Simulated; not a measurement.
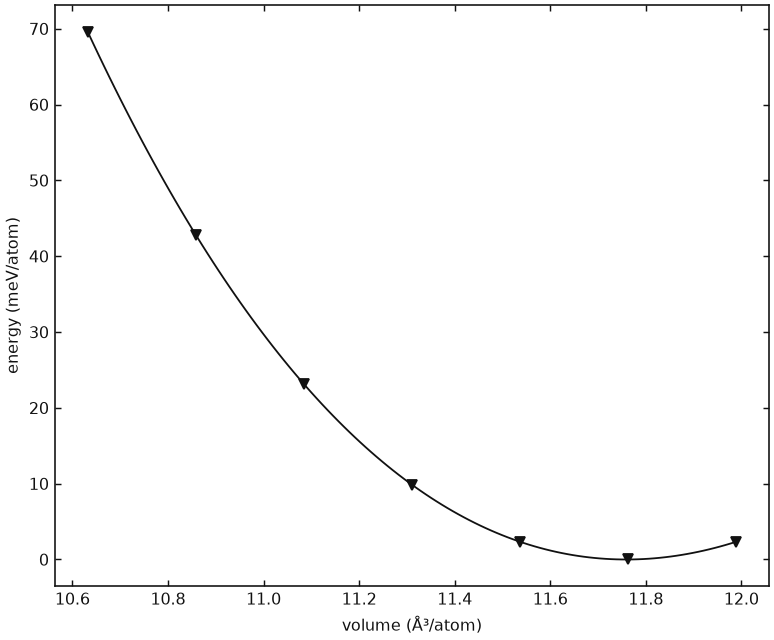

The figure shows the energy against volume for GaN, space group P6_3mc (No. 186).

The given structure:
```xyz
4
Lattice="3.1800 0.0000 0.0000 -1.5900 2.7540 0.0000 0.0000 0.0000 5.1660" Properties=species:S:1:pos:R:3 pbc="T T T"
Ga    1.5900    0.9180    2.5830
Ga    0.0000    1.8360    0.0000
N     1.5900    0.9180    4.5203
N     0.0000    1.8360    1.9373
```

Method: plane-wave DFT, no spin polarisation; energies at scaled volumes of the given cell, shape and fractions fixed, counted from the fit's minimum, third-order Birch-Murnaghan fit. Level: PBE.

k mesh 10×10×5; occupations Fermi–Dirac; smearing width 0.05 eV; potentials built-in PAW; wave cutoff 420 eV; density cutoff 1680 eV.

From this curve and the settings, what does the calculation give for the pressure at the same points?

The pressure falls from 21.66 GPa at volume 10.63 Å³/atom to −3.20 GPa at 11.99 Å³/atom, and changes sign near 11.76 Å³/atom.

| volume (Å³/atom) | pressure (GPa) |
| --- | --- |
| 10.63 | 21.66 |
| 10.86 | 16.36 |
| 11.08 | 11.59 |
| 11.31 | 7.29 |
| 11.54 | 3.42 |
| 11.76 | −0.06 |
| 11.99 | −3.20 |

Note: the atomic fractions, and in a volume scan the shape, are frozen while scaling, which makes layered, chain and framework solids too stiff.

Cost: a run of the PBE equation of state behind this (4 atoms in its input) needed 23 s of wall time on one thread of Intel Xeon at 2.3 GHz. The host was shared with other jobs. The program was a development build.
